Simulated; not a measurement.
# PbS: what the fields show

Input

```
crystal:
  lattice:
    a: 4.069928
    b: 7.964863
    c: 7.964863
    alpha: 91.18234
    beta: 90.0
    gamma: 90.0
  atoms:
    - { symbol: Pb, position: [0.0, 0.66311, 0.33915] }
    - { symbol: Pb, position: [0.0, 0.33915, 0.66311] }
    - { symbol: Pb, position: [0.5, 0.13739, 0.13739] }
    - { symbol: Pb, position: [0.0, 0.82373, 0.82373] }
    - { symbol: S, position: [0.5, 0.77482, 0.11785] }
    - { symbol: S, position: [0.5, 0.11785, 0.77482] }
    - { symbol: S, position: [0.0, 0.3109, 0.3109] }
    - { symbol: S, position: [0.5, 0.63725, 0.63725] }
basis:
  ecutwfc: 510.0
kpoints:
  mp_grid:
    grid: [4, 2, 2]
hamiltonian:
  xc: lda
scf:
  occupations:
    method: fixed
output:
  write_density: true
  volumetric_format: npy
  populations: true
  elf: true
  dos:
    de: 0.05
    method:
      smearing:
        sigma: 0.2
  eigenvalues: true
```

Command:

```sh
python run_report.py --xc lda --cutoff 510.0 --kmesh 4 2 2 --occupations fixed
```

Below, planes, directions and counts refer to the conventional cell (a = 4.07 Å, b = 11.38 Å, c = 11.15 Å, α = 90.00°, β = 90.00°, γ = 90.00°).

Space group Amm2; a structure from a database of computed crystals, not necessarily the ambient phase.

These are results of DFT LDA, plane waves, PAW, not measurements.

Core electrons are frozen (PAW), and the valence fields are smoothed inside the atomic spheres.

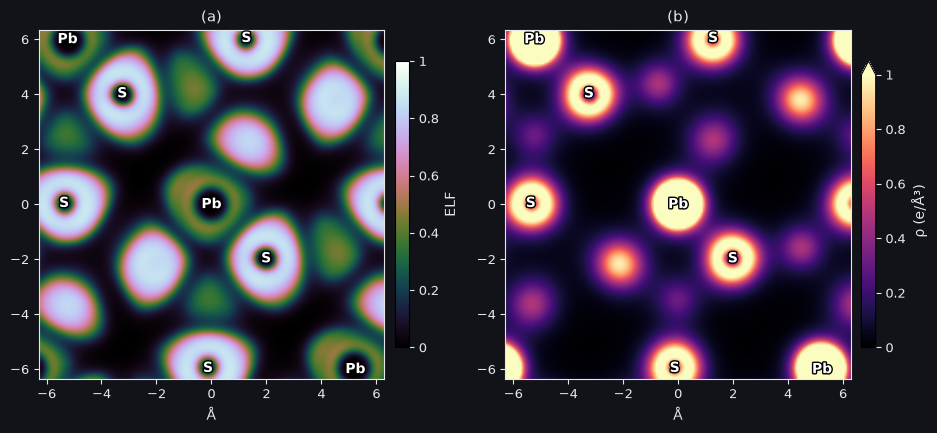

Figure 1. (a) electron localisation function; (b) valence charge density (pseudo) on the (111) plane of the conventional cell.

Describe what can be read from this map.

The section cuts through Pb and S sites.
Atoms just off the plane (S, 0.7 Å away) can leave unmarked features too.
Pb–S (2.81 Å): the density is about 0.29 e/Å³ at the midpoint; the ELF peaks at about 0.85 in the valence shell of S, 0.8 Å from its nucleus, and drops to about 0.25 between the two atoms.
Between the atoms the lowest density in this plane is 0.004 e/Å³.

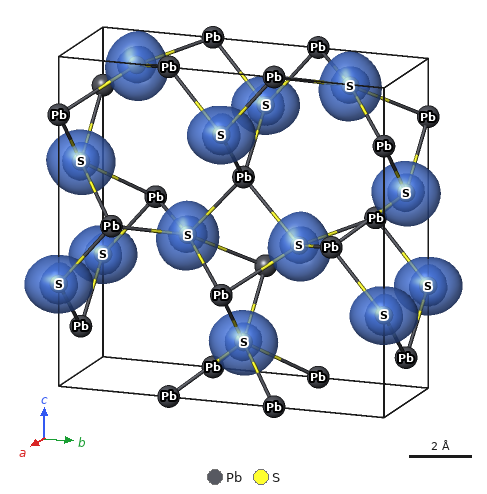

Figure 2. Isosurface of the ELF at 0.8 (blue), seen slightly off an axis. Only the valence region is drawn (cores and ρ < 0.01 e/Å³ removed). Sticks mark near contacts.

What do the ELF domains correspond to?

At this value the surface marks out eight regions wrapped around S (the valence shell of each), counted in one cell of 16 atoms. Any copies at cell faces, edges or corners count once.


 Pb–S (2.89 Å): the ELF peaks at about 0.85 in the valence shell of S, 0.8 Å from its nucleus, and drops to about 0.25 between the two atoms.

Does the calculation make it a metal, or give it a gap?

It is gapped, with a Kohn–Sham gap of 0.44 eV on the k-point mesh, an upper bound to the gap of this method.

Timing: the run behind this (8 atoms in its input) took 12 s of wall time on one thread of Intel Xeon Platinum 8259CL (Skylake/Cascade Lake). The host was shared, so the time is rough. The program was a development build.
